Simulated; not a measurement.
Single-point calculation of Sr₄Ti₃O₁₀ (part 1 of 2)

Sr₄Ti₃O₁₀ (slab, 34 atoms in the cell), computed with DFT PBEsol, scalar-relativistic, plane waves, PAW, no spin polarisation.

The structure derives from an entry of the Crystallography Open Database. It belongs to a series of runs on one base structure; here: (0 0 1) slab cut from the bulk. Figures and captions count atoms from 1; the log counts them from 0 in places.

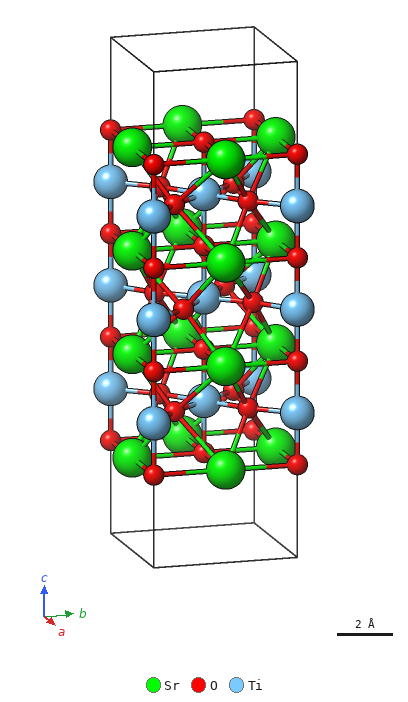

**Figure 1.** The structure (ball-and-stick view of the cell of the calculation, with the vacuum cut short, seen slightly off an axis).

Input
```yaml
crystal:
  lattice:
    - [5.487089387, 0.0, 0.0]
    - [0.0, 5.487089387, 0.0]
    - [0.0, 0.0, 26.7129398907]
  atoms:
    - { symbol: Sr, position: [0.5, 0.0, 0.2807628075] }
    - { symbol: Sr, position: [0.0, 0.5, 0.2807628075] }
    - { symbol: O, position: [0.0, 0.0, 0.2807628075] }
    - { symbol: O, position: [0.5, 0.5, 0.2807628075] }
    - { symbol: Ti, position: [0.5, 0.5, 0.3538418717] }
    - { symbol: Ti, position: [0.0, 0.0, 0.3538418717] }
    - { symbol: O, position: [0.7746454728, 0.7253545272, 0.3538418717] }
    - { symbol: O, position: [0.2746454728, 0.7746454728, 0.3538418717] }
    - { symbol: O, position: [0.2253545272, 0.2746454728, 0.3538418717] }
    - { symbol: O, position: [0.7253545272, 0.2253545272, 0.3538418717] }
    - { symbol: Sr, position: [0.0, 0.5, 0.4269209358] }
    - { symbol: Sr, position: [0.5, 0.0, 0.4269209358] }
    - { symbol: O, position: [0.5, 0.5, 0.4269209358] }
    - { symbol: O, position: [0.0, 0.0, 0.4269209358] }
    - { symbol: Ti, position: [0.0, 0.0, 0.5] }
    - { symbol: Ti, position: [0.5, 0.5, 0.5] }
    - { symbol: O, position: [0.2746454728, 0.2253545272, 0.5] }
    - { symbol: O, position: [0.7746454728, 0.2746454728, 0.5] }
    - { symbol: O, position: [0.7253545272, 0.7746454728, 0.5] }
    - { symbol: O, position: [0.2253545272, 0.7253545272, 0.5] }
    - { symbol: Sr, position: [0.5, 0.0, 0.5730790642] }
    - { symbol: Sr, position: [0.0, 0.5, 0.5730790642] }
    - { symbol: O, position: [0.0, 0.0, 0.5730790642] }
    - { symbol: O, position: [0.5, 0.5, 0.5730790642] }
    - { symbol: Ti, position: [0.5, 0.5, 0.6461581283] }
    - { symbol: Ti, position: [0.0, 0.0, 0.6461581283] }
    - { symbol: O, position: [0.7746454728, 0.7253545272, 0.6461581283] }
    - { symbol: O, position: [0.2746454728, 0.7746454728, 0.6461581283] }
    - { symbol: O, position: [0.2253545272, 0.2746454728, 0.6461581283] }
    - { symbol: O, position: [0.7253545272, 0.2253545272, 0.6461581283] }
    - { symbol: Sr, position: [0.0, 0.5, 0.7192371925] }
    - { symbol: Sr, position: [0.5, 0.0, 0.7192371925] }
    - { symbol: O, position: [0.5, 0.5, 0.7192371925] }
    - { symbol: O, position: [0.0, 0.0, 0.7192371925] }
basis:
  ecutwfc: 420
kpoints:
  mp_grid: { grid: [5, 5, 1] }
hamiltonian:
  xc: pbesol
scf:
  occupations: { method: gaussian, width: 0.05 }
output:
  forces: true
  stress: true
  eigenvalues: true
efield:
  axis: 3
  dipole_correction: true
  ramp_width: 0.04
```

Run as:
```bash
dft run input.yaml --threads 4 --pin off --max-ram 10240MiB --backend cpu --events-out ev --progress --plain --runs-dir out
```

The program's output
```
Engine: dft, x86_64-unknown-linux-gnu
Pseudopotentials: kind: paw
Pseudopotential: Sr, paw, valence charge 10, recommended cutoff 420 eV (normal), Sr.paw
Pseudopotential: O, paw, valence charge 6, recommended cutoff 420 eV (normal), O.paw
Pseudopotential: Ti, paw, valence charge 12, recommended cutoff 420 eV (normal), Ti.paw
Functional definition: PBEsol
  exchange = pbesol_x
  correlation = pbesol_c
Crystal: 34 atoms, lattice volume = 804.277 Å³
Basis set: ecut = 420 eV, 15693 PW (Γ), exchange–correlation on 80×80×360 points (8 copies of the dense FFT grid, shifted against one another)
Bands: 170, of which v1, the nominal top of the filled ones, is band 136 counted from 1 (135 counted from 0)
Symmetry: 8 space group operations
k-points: 6 of 25
Non-local potential: Sr, projectors of the file, l = 0: 3, l = 1: 2, l = 2: 2
Non-local potential: O, projectors of the file, l = 0: 2, l = 1: 2, l = 2: 1
Non-local potential: Ti, projectors of the file, l = 0: 3, l = 1: 2, l = 2: 3, l = 3: 1
PAW form: soft (Blöchl's): semilocal exchange-correlation on the pseudo side does not see the compensation charge
PAW frozen core: Sr, regenerated for the run's functional, and the local potential with it (the file was generated under x = pbe(κ = 0.804, μ = 0.2195149727645171), c = pbe(β = 0.06672455060314922))
PAW frozen core: O, regenerated for the run's functional, and the local potential with it (the file was generated under x = pbe(κ = 0.804, μ = 0.2195149727645171), c = pbe(β = 0.06672455060314922))
PAW frozen core: Ti, regenerated for the run's functional, and the local potential with it (the file was generated under x = pbe(κ = 0.804, μ = 0.2195149727645171), c = pbe(β = 0.06672455060314922))
PAW one-centre angular grid: Sr, 110 points (default); XC on 64 Gauss nodes
PAW one-centre angular grid: O, 110 points (default); XC on 64 Gauss nodes
PAW one-centre angular grid: Ti, 590 points (default); XC on 64 Gauss nodes
Initial density: superposition of atomic densities (neutral atoms: chi_scale 0, normalization atom), corrected by the library's trained network
Initial wavefunctions: pseudopotential atomic-orbital guess
Functional: x = pbesol(κ = 0.804, μ = 0.12345679012345678), c = pbesol(β = 0.046)
SCF iter   1: F=—  HF=-54053.184269 eV  |F-HF|=—  |Δ(HF+E_count)|=         —  Δρ=1.17e-2  dr2=9.28e-1  ethr=1.77e-3  p=0.000 e·Å  D=1.00e-13 V/Å  ΔV_dip=-0.00 eV  dr2_dipole=4.84e-8  V_vac-E_F(+/−)=2.20/2.21 eV  ⟨swp⟩=9.2  Hψ=5462  notcnv=0  defer=23
efield: sawtooth ramp at fractional position 0.9800 (placed from the atoms, in the widest stretch of the axis that holds none; the zero of the levels goes with the place), width 0.0400; the density the first Hamiltonian is built on has a dipole p = 0.000 e·Å; the dipole correction subtracts the counter field D = 1.00e-13 V/Å, which shifts the + side's vacuum level by -0.00 eV against the − side's; the planar-averaged density in the ramp window peaks in size at 4.3e-5 e/Å³
preconditioner: auto → Resta (q_TF=auto, 2.277 Å⁻¹)  ε∞=3.5  [insulator: Δε(μ)=1.930 eV  Ē_g=11.903 eV  σ=0.050 eV  W_gap=1.00  n_scr=138 (ndim 8)  ℏωp=18.9 eV  f_vac=0.455  D(μ)=0.00/eV (n_scr^D=0)  ε∞_Penn≈3.5  vacuum switching on, ρ_ref=1.0e-2 e/Å³]
SCF iter   2: F=—  HF=-54053.056022 eV  |F-HF|=—  |Δ(HF+E_count)|=   1.28e-1  Δρ=6.58e-3  dr2=3.39e-1  ethr=3.41e-4  p=0.000 e·Å  D=2.10e-5 V/Å  ΔV_dip=-0.00 eV  dr2_dipole=3.18e-8  V_vac-E_F(+/−)=2.23/2.23 eV  ⟨swp⟩=3.0  Hψ=1860  notcnv=0  defer=167
SCF iter   3: F=—  HF=-54052.992883 eV  |F-HF|=—  |Δ(HF+E_count)|=   6.31e-2  Δρ=1.19e-3  dr2=1.23e-2  ethr=1.25e-4  p=0.000 e·Å  D=1.03e-5 V/Å  ΔV_dip=-0.00 eV  dr2_dipole=7.49e-9  V_vac-E_F(+/−)=2.19/2.19 eV  ⟨swp⟩=2.8  Hψ=1269  notcnv=0  defer=167
SCF iter   4: F=—  HF=-54052.993168 eV  |F-HF|=—  |Δ(HF+E_count)|=   2.85e-4  Δρ=4.45e-4  dr2=1.76e-3  ethr=4.52e-6  p=-0.000 e·Å  D=-1.53e-6 V/Å  ΔV_dip=0.00 eV  dr2_dipole=2.67e-10  V_vac-E_F(+/−)=2.11/2.11 eV  ⟨swp⟩=2.0  Hψ=1500  notcnv=0  defer=167
SCF iter   5: F=—  HF=-54052.993852 eV  |F-HF|=—  |Δ(HF+E_count)|=   6.84e-4  Δρ=3.35e-4  dr2=9.81e-4  ethr=6.47e-7  p=0.000 e·Å  D=4.84e-6 V/Å  ΔV_dip=-0.00 eV  dr2_dipole=2.05e-9  V_vac-E_F(+/−)=2.04/2.04 eV  ⟨swp⟩=2.0  Hψ=1433  notcnv=0  defer=167
SCF iter   6: F=—  HF=-54052.993721 eV  |F-HF|=—  |Δ(HF+E_count)|=   1.31e-4  Δρ=7.15e-5  dr2=6.16e-5  ethr=3.61e-7  p=0.000 e·Å  D=1.20e-6 V/Å  ΔV_dip=-0.00 eV  dr2_dipole=1.48e-10  V_vac-E_F(+/−)=2.02/2.02 eV  ⟨swp⟩=2.0  Hψ=1354  notcnv=0  defer=167
SCF iter   7: F=—  HF=-54052.992749 eV  |F-HF|=—  |Δ(HF+E_count)|=   9.71e-4  Δρ=3.30e-5  dr2=1.02e-5  ethr=2.27e-8  p=-0.000 e·Å  D=-1.55e-6 V/Å  ΔV_dip=0.00 eV  dr2_dipole=2.67e-10  V_vac-E_F(+/−)=2.02/2.02 eV  ⟨swp⟩=2.0  Hψ=1715  notcnv=0  defer=167
SCF iter   8: F=—  HF=-54052.992757 eV  |F-HF|=—  |Δ(HF+E_count)|=   7.71e-6  Δρ=2.77e-5  dr2=6.21e-6  ethr=3.75e-9  p=0.000 e·Å  D=2.33e-7 V/Å  ΔV_dip=-0.00 eV  dr2_dipole=1.97e-11  V_vac-E_F(+/−)=2.02/2.02 eV  ⟨swp⟩=2.0  Hψ=1471  notcnv=0  defer=167
SCF iter   9: F=—  HF=-54052.992757 eV  |F-HF|=—  |Δ(HF+E_count)|=   8.81e-8  Δρ=5.35e-6  dr2=2.53e-7  ethr=2.28e-9  p=0.000 e·Å  D=1.38e-7 V/Å  ΔV_dip=-0.00 eV  dr2_dipole=1.08e-12  V_vac-E_F(+/−)=2.02/2.02 eV  ⟨swp⟩=2.0  Hψ=1462  notcnv=0  defer=167
SCF iter  10: F=-54052.992757 eV  HF=-54052.992757 eV  |F-HF|=1.42e-8  |Δ(HF+E_count)|=   2.57e-8  Δρ=2.52e-6  dr2=4.34e-8  ethr=3.68e-11  p=-0.000 e·Å  D=-1.92e-8 V/Å  ΔV_dip=0.00 eV  dr2_dipole=2.55e-14  V_vac-E_F(+/−)=2.02/2.02 eV  ⟨swp⟩=15.8  Hψ=6422  notcnv=0
SCF 1 converged in 10 iterations: F = -54052.992757 eV  dr2 = 4.34e-8
  greatest PAW one-centre occupation: 0.999 electrons in one spin orbital (limit 2), on the Ti atom at site 15 (counted from 0), in its partial waves of l = 0
```

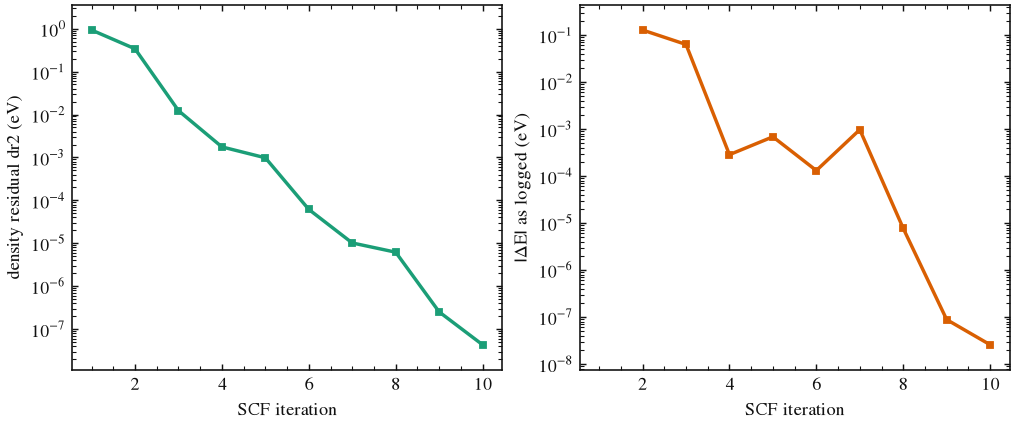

**Figure 2.** Convergence of the self-consistent field: density residual dr2 and size of the energy change against the SCF iteration. The residual falls at every step.

```
SCF converged after 10 iterations
Free energy (F): -54052.992757 eV
Harris-Foulkes:  -54052.992757 eV  (|F-HF|=1.42e-8)
Internal energy: -54052.992757 eV  (E = F + TS)
E sigma→0 (E₀):  -54052.992757 eV
Fermi energy:    4.662412 eV
Dipole field:    D = 0.000000 V/Å  (p = 0.000000 e·Å, saw-weighted, corrected)
Work function:   Φ+ = 2.0184 eV   Φ− = 2.0184 eV
Levels:          The Fermi level and band energies are counted from a zero that moves with the ramp; work functions are not
--- Per-component energies (eV) ---
  E_band       = -2995.431822
  E_kinetic    = 7104.510635
  E_local      = -269987.765892  (includes V_loc(G=0)·N_el)
  E_nonlocal   = 2610.617708
  E_hartree    = 131619.549470
  E_xc         = -3432.879223
  E_vxc        = -3920.909273  (∫ρ·V_xc dr)
  E_paw        = -30318.654173  (= ΣΔE_a)
  E_vpaw       = -2040.985748  (= ΣTr[D̂ρ^β])
  E_aug_tail   = 0.049634  (compensation charges beyond the density's cutoff)
  E_efield     = 0.000000  (sawtooth field / dipole correction)
  E_vefield    = 0.000000  (∫n·V_field dr)
  E_ewald      = 108348.962240
  E_core_change = 2.616843  (= ΣΔE_core)
  E_smearing   = -0.000000  (= −TS)
  E_closure    = 0.000000  (closes the sum)
  Σ components = -54052.992757   (vs F -54052.992757, Δ=0.00e0)
--- Forces (eV/Å), atoms counted from 1 ---
  atom   1  Sr     0.00000000     0.00000000     1.43065099
  atom   2  Sr     0.00000000    -0.00000000     1.43065099
  atom   3  O     -0.00000000    -0.00000000    -0.69966586
  atom   4  O     -0.00000000     0.00000000    -0.69966586
  atom   5  Ti    -0.00000000     0.00000000    -0.77432529
  atom   6  Ti    -0.00000000    -0.00000000    -0.77432529
  atom   7  O      0.08613701    -0.08613701    -0.08200309
  atom   8  O      0.08613701     0.08613701    -0.08200309
  atom   9  O     -0.08613701     0.08613701    -0.08200309
  atom  10  O     -0.08613701    -0.08613701    -0.08200309
  atom  11  Sr    -0.00000000    -0.00000000     0.07975155
  atom  12  Sr    -0.00000000     0.00000000     0.07975155
  atom  13  O     -0.00000000     0.00000000     0.12749719
  atom  14  O     -0.00000000     0.00000000     0.12749719
  atom  15  Ti     0.00000000    -0.00000000     0.00000151
  atom  16  Ti     0.00000000     0.00000000     0.00000151
  atom  17  O      0.00369419    -0.00369419    -0.00000039
  atom  18  O      0.00369419     0.00369419    -0.00000039
  atom  19  O     -0.00369419     0.00369419    -0.00000039
  atom  20  O     -0.00369419    -0.00369419    -0.00000039
  atom  21  Sr     0.00000000    -0.00000000    -0.07975099
  atom  22  Sr     0.00000000     0.00000000    -0.07975099
  atom  23  O     -0.00000000     0.00000000    -0.12749996
  atom  24  O     -0.00000000    -0.00000000    -0.12749996
  atom  25  Ti     0.00000000    -0.00000000     0.77432554
  atom  26  Ti     0.00000000     0.00000000     0.77432554
  atom  27  O      0.08613717    -0.08613717     0.08200335
  atom  28  O      0.08613717     0.08613717     0.08200335
  atom  29  O     -0.08613717     0.08613717     0.08200335
  atom  30  O     -0.08613717    -0.08613717     0.08200335
  atom  31  Sr     0.00000000     0.00000000    -1.43065107
  atom  32  Sr     0.00000000    -0.00000000    -1.43065107
  atom  33  O      0.00000000    -0.00000000     0.69966741
  atom  34  O      0.00000000     0.00000000     0.69966741
  max |Σ_I F_I| component: 1.51e-6 eV/Å
--- Stress (GPa, compression-positive) ---
       -2.124381       0.000000       0.000000
        0.000000      -2.124381       0.000000
       -0.000000       0.000000      -0.815293
  P = ⅓ Tr σ = -1.6880 GPa (-16.880 kbar)
--- Band table (eV; the first three rows and the last of 6) ---
```

The PBEsol single point behind this (34 atoms in its input) took 34 s of wall time on 4 threads of Intel Xeon Platinum 8259CL (Skylake/Cascade Lake), with a peak memory of 2.9 GiB. The host was shared with other jobs. The program was a development build.
